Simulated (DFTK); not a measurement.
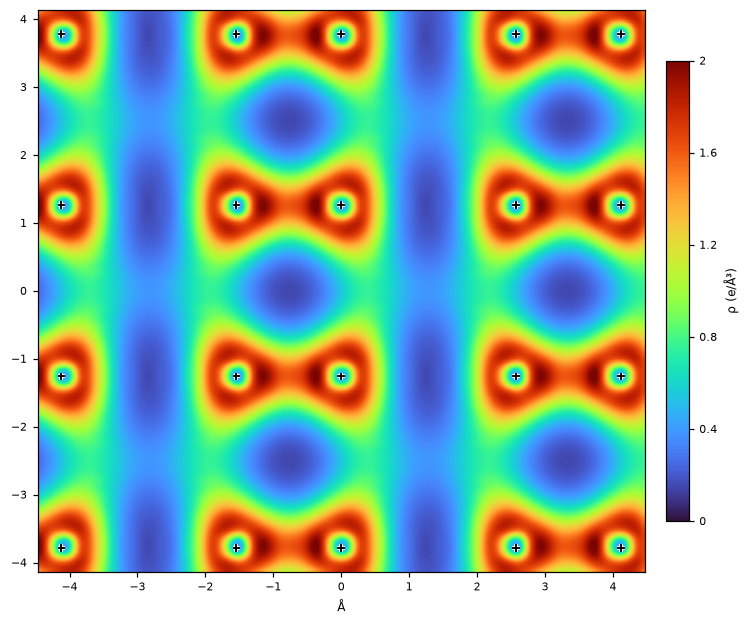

The valence pseudo-density on a plane through atoms (crosses mark nuclei in the plane).

Level of theory: Kohn-Sham DFT of a periodic cell, PBEsol, dojo.nc.sr.PBEsol.v0_4_1.standard.upf in DFTK 0.8.2.

Candidates:
A. NbB$_{2}$, a = 3.09 Å, b = 3.09 Å, c = 3.31 Å, α = 90.00°, β = 90.00°, γ = 120.00°. Space group P6/mmm.
B. C, a = 2.52 Å, b = 2.52 Å, c = 4.12 Å, α = 90.00°, β = 90.00°, γ = 120.00°. Space group P6₃/mmc.
C. BN, a = 2.50 Å, b = 2.50 Å, c = 10.12 Å, α = 90.00°, β = 90.00°, γ = 120.00°. Space group R3m; a structure from a database of computed crystals, not necessarily the ambient phase.

> Which candidate gave the map?

Candidate B: C on the (11̄0) plane of the conventional cell, which holds C. C–C (1.54 Å): ρ at the midpoint is about 1.6 e/Å³.

Timing: 3 timed runs behind this (PBEsol single point; inputs of 2 to 4 atoms) needed 61 s to 13 min of wall time each, on one thread of various AMD EPYC and Intel Xeon processors. Launch command: `julia --threads=1 run.jl`. The hosts were shared with other jobs.
